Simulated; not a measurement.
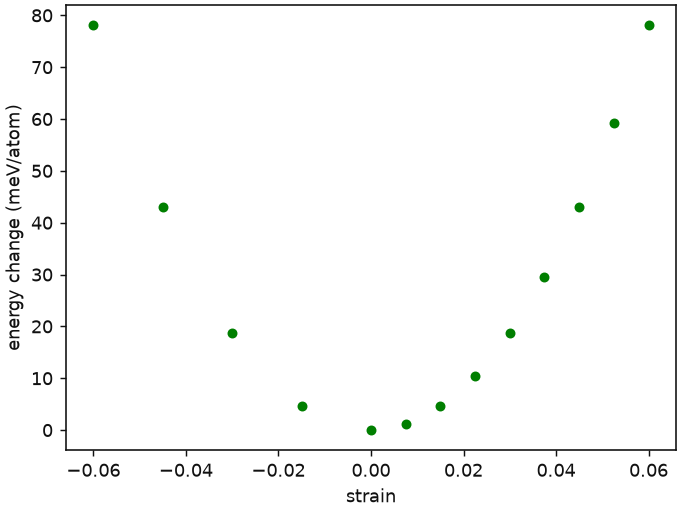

Plotted: energy change against strain for ZrPbO₃, space group Pm-3m (No. 221).

Starting cell:
```xyz
5
Lattice="4.1413 0.0000 0.0000 0.0000 4.1413 0.0000 0.0000 0.0000 4.1413" Properties=species:S:1:pos:R:3 pbc="T T T"
Zr    0.0000    0.0000    0.0000
Pb    2.0706    2.0706    2.0706
O     2.0706    0.0000    0.0000
O     0.0000    0.0000    2.0706
O     0.0000    2.0706    0.0000
```

Computed with an electronic-structure code: homogeneous strain of a crystal along one Voigt pattern with engineering shear, fractional coordinates fixed, by plane-wave density functional theory with PAW datasets, free energies less that of the undisturbed cell, pressure positive in compression; scalar-relativistic. Level: PBEsol, no spin polarisation.

- wave cutoff: 420 eV
- k mesh: 8×8×8
- occupations: Gaussian
- smearing width: 0.05 eV
- k shift: (0, 0, 0) (mesh steps)
- start: relaxed
- strain pattern: (1, -1, 0, 0, 0, 0) (xx yy zz yz xz xy with engineering shear)

The points at strain −0.045, −0.015, 0.03 and 0.06 follow from computed ones by symmetry.

From this curve and the settings, what does the calculation give for the tensile stress summed over the strain pattern, pressure and gap on the k mesh at the same points?

The tensile stress summed over the strain pattern rises from −30.2 GPa at strain −0.0600 to 30.2 GPa at 0.0600, and changes sign near 0.000. The pressure goes from 3.663 GPa at strain −0.0600 to 3.663 GPa at 0.0600, not monotonically, with a low of −0.006 GPa at 0.0000. The gap on the k mesh stays open and runs from 1.715 eV at strain −0.0600 to 1.715 eV at 0.0600, with its largest value, 2.336 eV, at 0.0000.

```
 strain  tensile stress summed over the strain pattern (GPa)  pressure (GPa)  gap on the k mesh (eV)
-0.0600                                                -30.2           3.663                   1.715
-0.0450                                                -21.9           2.044                   1.880
-0.0300                                                -14.3           0.901                   2.042
-0.0150                                                 -7.0           0.220                   2.202
 0.0000                                                  0.0          -0.006                   2.336
 0.0075                                                  3.5           0.050                   2.271
 0.0150                                                  7.0           0.220                   2.202
 0.0225                                                 10.6           0.503                   2.123
 0.0300                                                 14.3           0.901                   2.042
 0.0375                                                 18.0           1.413                   1.962
 0.0450                                                 21.9           2.044                   1.880
 0.0525                                                 26.0           2.792                   1.798
 0.0600                                                 30.2           3.663                   1.715
```

Time and hardware: 9 of the runs behind this (PBEsol single point; inputs of 5 atoms) took 6.5 to 36 s of wall time each (median 24 s), on 1 to 2 threads of Intel Xeon at 2.5 GHz (Skylake/Cascade Lake). Launch command of the longest: `dft run input.yaml --threads 1 --pin off --max-ram 2560MiB --backend cpu --events-out ev --progress --plain --runs-dir out`. The hosts were shared with other jobs. The program was a development build.
